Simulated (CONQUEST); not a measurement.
**Run report: Al, density-of-states run**

Al (Fm-3m, 2 atoms in the cell), computed with Kohn-Sham DFT of a periodic cell, B86bPBE, PseudoDojo NC PBE, no spin polarisation (CONQUEST 1.3).

The structure derives from an entry of the Crystallography Open Database. It belongs to a series of runs on one base structure; here: volume scaled by 1.15.

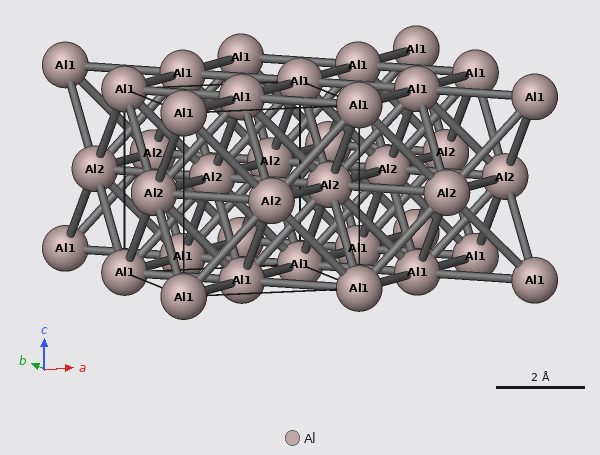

Fig. 1: The input geometry (ball-and-stick view of the cell 2 times as large as that of the calculation, set on its symmetry axes, repeated 2 × 2 × 1, seen slightly off an axis; atoms are numbered from 1 in the order of the input). Near neighbours in the crystal (not all of them lie inside the picture): Al has 12 Al at 3.00 Å.

Input file
```
IO.Title Al
IO.Coordinates coords.dat
IO.FractionalAtomicCoords T
IO.Iprint 2
IO.Iprint_init 1
General.NumberOfSpecies 1
General.PseudopotentialType hamann
General.FunctionalType -105130
General.DifferentFunctional T
AtomMove.TypeOfRun static
AtomMove.FullStress T
Grid.GridCutoff 120
DM.SolutionMethod diagon
Diag.MPMesh T
Diag.GammaCentred T
Diag.MPMeshX 7
Diag.MPMeshY 7
Diag.MPMeshZ 5
Diag.kT 0.00099223
minE.SCTolerance 1e-6
SC.MaxIters 100
IO.AtomChargeOutput T
IO.writeDOS T
IO.write_proj_DOS T
IO.DumpChargeDensity T
IO.DumpTotPot T
%block ChemicalSpeciesLabel
1 26.980 Al
%endblock
```

Command:
```bash
Conquest, then PostProcessCQ with the Process lines added to Conquest_input
```

Output
```
Simulation cell dimensions:     5.6693 a0 x     5.6693 a0 x     8.0176 a0

      Atomic coordinates (a0)
         Atom         X         Y         Z  Species
            1    0.0000    0.0000    0.0000        1
            2    2.8347    2.8347    4.0088        1

         Monkhorst-Pack mesh:   7 x   7 x   5 gamma-centred
        This calculation includes non-local pseudopotentials,
         with a maximum core radius of      8.23709393

    Job title: Al
    Job to be run: static calculation

    Ground state search:
      Support functions represented with PAO basis
      1:1 PAO to SF mapping
      Non-spin-polarised electrons
      Solving for the K matrix using diagonalisation
      Using Fermi-Dirac smearing

    Integration grid size:     32 x   32 x   40

    Integration grid spacing:  0.177 a0 x 0.177 a0 x 0.200 a0

    Number of species:  1
    --------------------------------------------------------
    |   #  mass (au)  Charge (e)  SF Rad (a0)  NSF  Label  |
    --------------------------------------------------------
    |   1     26.980       3.000        8.619    9  Al     |
    --------------------------------------------------------
          SCF tolerance:                 0.00000100
          SCF iterations:               100

    LibXC version:  6. 2. 2
    Using the GGA functional Becke 86 with modified gradient correction
    Using the GGA functional Perdew, Burke & Ernzerhof

           radial cut-off to be used is taken to be max PAO cut-off radius for this species:    8.237094

           greatest ang. mom. for making density from PAOs:  2
    Minimum blocs/proc is      640. Maximum blocs/proc is      640
    set_atom_dens: In set_atomic_density, electrons :       6.000000000000
 matrix_size & matrix_size_padH =           18          18

    Screened ion int: energy:      -2.543479025157 Ha

    new_SC_potl: Starting.  Tolerance:  0.10000E-05

    PulayMixSC: Starting Pulay mixing, A_up =  0.500 A_dn =  0.500
    PulayMixSC: Spin non-polarised calculation.
          Harris-Foulkes Energy            :        -4.613917383658223 Ha
          GroundState Energy (E-(1/2)TS)   :        -4.613966476553258 Ha
          Free Energy (E-TS)               :        -4.614015569448292 Ha
          DFT Total Energy                 :        -4.613271424805047 Ha
          Total number of electrons        :         6.000000000000123
    PulayMixSC: Pulay iteration     1 residual:              0.51784E-02
          Harris-Foulkes Energy            :        -4.613455103963198 Ha
          GroundState Energy (E-(1/2)TS)   :        -4.613504970278373 Ha
          Free Energy (E-TS)               :        -4.613554836593548 Ha
          DFT Total Energy                 :        -4.613281439288727 Ha
          Total number of electrons        :         6.000017102478214
    PulayMixSC: Pulay iteration     2 residual:              0.25673E-02
          Harris-Foulkes Energy            :        -4.613284820994630 Ha
          GroundState Energy (E-(1/2)TS)   :        -4.613335263456247 Ha
          Free Energy (E-TS)               :        -4.613385705917864 Ha
          DFT Total Energy                 :        -4.613284803195379 Ha
          Total number of electrons        :         6.000031997416910
    PulayMixSC: Pulay iteration     3 residual:              0.32583E-04
          Harris-Foulkes Energy            :        -4.613284681661202 Ha
          GroundState Energy (E-(1/2)TS)   :        -4.613335123303262 Ha
          Free Energy (E-TS)               :        -4.613385564945322 Ha
          DFT Total Energy                 :        -4.613284681096669 Ha
          Total number of electrons        :         6.000033757379851
    PulayMixSC: Pulay iteration     4 residual:              0.55481E-05
          Harris-Foulkes Energy            :        -4.613284595079225 Ha
          GroundState Energy (E-(1/2)TS)   :        -4.613335037877881 Ha
          Free Energy (E-TS)               :        -4.613385480676537 Ha
          DFT Total Energy                 :        -4.613284595078045 Ha
          Total number of electrons        :         6.000033511989538
    PulayMixSC: Pulay iteration     5 residual:              0.18827E-06
    PulayMixSC: Reached SCF tolerance of  0.18827E-06 after      5 iterations
      | Number of electrons      =         6.000034
      |* band energy as 2Tr[K.H] =        -2.053053690631665 Ha
      |  screened ion-ion energy =        -2.543479025156982 Ha
      |  Ha correction           =         0.008489389676106 Ha
      |  XC correction           =        -0.025240921698864 Ha
      | GS Energy as E-(1/2)TS   =        -4.613335037877881 Ha
      | Free Energy as E-TS      =        -4.613385480676537 Ha
      |* Harris-Foulkes energy   =        -4.613284595079225 Ha
      |* DFT total energy        =        -4.613284595078045 Ha
      |  estimated accuracy      =        -0.000000000001180 Ha
    get_E_and_F: Change in energy during last step of electronic optimisation:  0.86582E-07

    BIBLIOGRAPHY: Please consider citing the following references in the conquest.bib file

    CONQUEST:         Bowler2002pt, Miyazaki2004, Nakata2020
    Basis:            Bowler2019
    DM:               Bowler:2006xr
    Pseudopotentials: Hamann2013, Bowler2019
    XC references from LibXC:
      A. D. Becke.,  J. Chem. Phys. 84, 4524 (1986)
      J. P. Perdew, K. Burke, and M. Ernzerhof.,  Phys. Rev. Lett. 77, 3865 (1996)

    Warnings written to file Conquest_warnings; please check
```

File PostProcessCQ.log
```
CONQUEST charge density conversion and STM image simulation

D. R. Bowler (UCL) and A. Nakata (NIMS)

  Creating projected density of states (pDOS); also generating DOS

  Calculating density of states (DOS)
    Reading k-points from eigenvalues file, not setting from input file
    Fermi level:     -0.19370 Ha   (=    -5.271 eV)
  Reading bands between   -0.100E+13Ha and    0.100E+13Ha
  Bands     1 to    18 were written out by CONQUEST
  DOS lower limit set by user:     -0.79370 Ha
  DOS upper limit set by user:      0.20630 Ha
  Sigma set by user:     0.002000 Ha
  Dividing DOS into   401 bins of width     0.002540 Ha
 iDOS_low is    0.0000000000000000
  DOS between      -0.802 Ha and Ef integrates to        6.000 electrons
  DOS between      -0.802 Ha and       0.214 Ha integrates to       17.461 electrons

  Calculating projected density of states (DOS)
    Resolving in l
    Producing pDOS for all atoms in cell
  Opening block file: hilbert_make_blk.dat
  Original run on        1 processors
  Results of integrating pDOS between      -0.802 and       0.214 Ha (electrons per atom).
       Atom       Total        l=0        l=1        l=2
          1       3.000      1.109      1.413      0.479
          2       3.000      1.109      1.413      0.479
  Integrated pDOS:       6.000 electrons
```

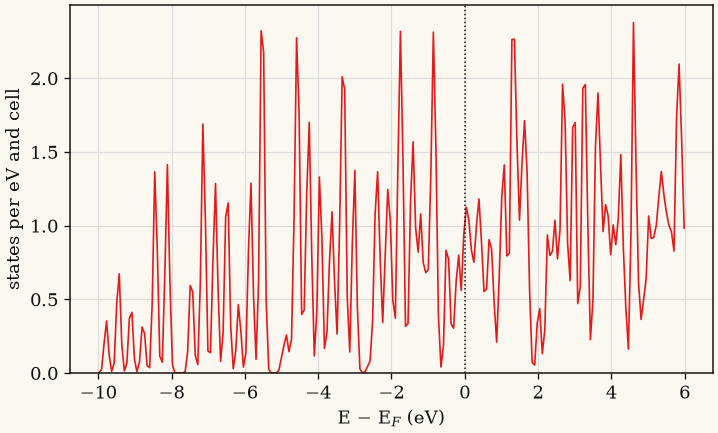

Fig. 2: Density of states from the levels on the mesh of the run, whose fine structure reflects that mesh, with energies from the Fermi level of the run. At the top of the window the curve may fall because the computed bands end.

Results in brief

| quantity | value |
| --- | --- |
| outcome | converged |
| space group (tolerance 0.01 Å) | Fm-3m (225) |
| electrons treated | 6 |
| free energy | −125.5366 eV |
| Fermi energy of the self-consistent step | −5.271 eV |
| gap on the k-point mesh | none (metallic) |
| hardware | 1 thread of Intel Xeon @ 2.50GHz (Skylake/Cascade Lake), 16 GiB of memory available, shared host |
| wall time | 16 s |
| peak memory | 0.25 GiB |

Remarks

Further notes kept with the run: read_and_write: Functional in input file differs to pseudopotential but proceeding: -105130 101. Points of doubt noted for this run: potential of other functional; small atomic basis.
